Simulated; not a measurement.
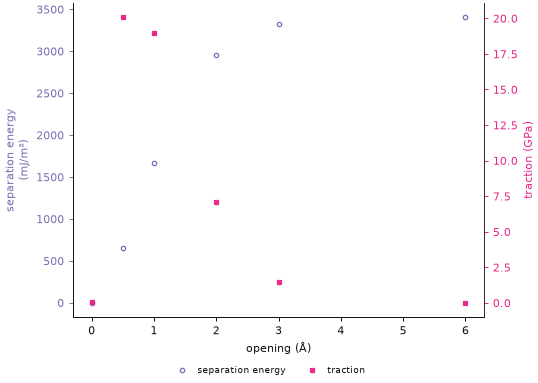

The plot gives the computed separation energy and traction against opening for TiGa₃, space group I4/mmm (No. 139).

Structure:
```yaml
crystal:
  lattice:
    - [-3.74556, 0.00000, 0.00000]
    - [0.00000, -3.74556, 0.00000]
    - [0.00000, 0.00000, 17.35282]
  atoms:
    - { symbol: Ti, position: [0.50000, 0.50000, 0.18750] }
    - { symbol: Ti, position: [0.00000, 0.00000, 0.93750] }
    - { symbol: Ti, position: [0.50000, 0.50000, 0.68750] }
    - { symbol: Ti, position: [0.00000, 0.00000, 0.43750] }
    - { symbol: Ga, position: [0.00000, 0.00000, 0.18750] }
    - { symbol: Ga, position: [0.50000, 0.50000, 0.93750] }
    - { symbol: Ga, position: [0.00000, 0.00000, 0.68750] }
    - { symbol: Ga, position: [0.50000, 0.50000, 0.43750] }
    - { symbol: Ga, position: [0.50000, 0.00000, 0.31250] }
    - { symbol: Ga, position: [0.00000, 0.50000, 0.06250] }
    - { symbol: Ga, position: [0.50000, 0.00000, 0.81250] }
    - { symbol: Ga, position: [0.00000, 0.50000, 0.56250] }
    - { symbol: Ga, position: [0.00000, 0.50000, 0.31250] }
    - { symbol: Ga, position: [0.50000, 0.00000, 0.06250] }
    - { symbol: Ga, position: [0.00000, 0.50000, 0.81250] }
    - { symbol: Ga, position: [0.50000, 0.00000, 0.56250] }
```

Method: rigid opening of a crystal across a plane by lengthening cell vector c along the normal, one cut a cell, unrelaxed, by plane-wave density functional theory with PAW datasets, free energies less that of the undisturbed cell; scalar-relativistic. Level: PBEsol, no spin polarisation.

| setting | value |
| --- | --- |
| wave cutoff | 420 eV |
| k mesh | 12×12×3 |
| occupations | Gaussian |
| smearing width | 0.15 eV |
| k shift | (0, 0, 0) (mesh steps) |
| start | relaxed |
| height of the cut | 0 (fraction of cell vector c) |

**What work of separation does the curve reach?**

The energy levels off at about 3400 mJ/m², the work of separating the two rigid halves, or 1700 mJ/m² for each new face on average.

**What does the separation energy do across the range?**

It rises from 0.0 mJ/m² at opening 0.0 Å to 3403.4 mJ/m² at 6.0 Å.

The computed values:

```
opening (Å)  separation energy (mJ/m²)  traction (GPa)
        0.0                        0.0            0.05
        0.5                      648.4           20.07
        1.0                     1667.6           18.98
        2.0                     2959.6            7.10
        3.0                     3326.1            1.44
        6.0                     3403.4            0.01
```

Time and hardware: 6 of the runs behind this (PBEsol single point; inputs of 16 atoms) needed 35 s to 2.2 min of wall time each (median 81 s), on 2 threads of AMD EPYC 7B13 (Zen 3). Launch command: `dft run input.yaml --threads 2 --pin off --max-ram 5120MiB --backend cpu --events-out ev --progress --plain --runs-dir out`. The hosts were shared with other jobs. The program was a development build.
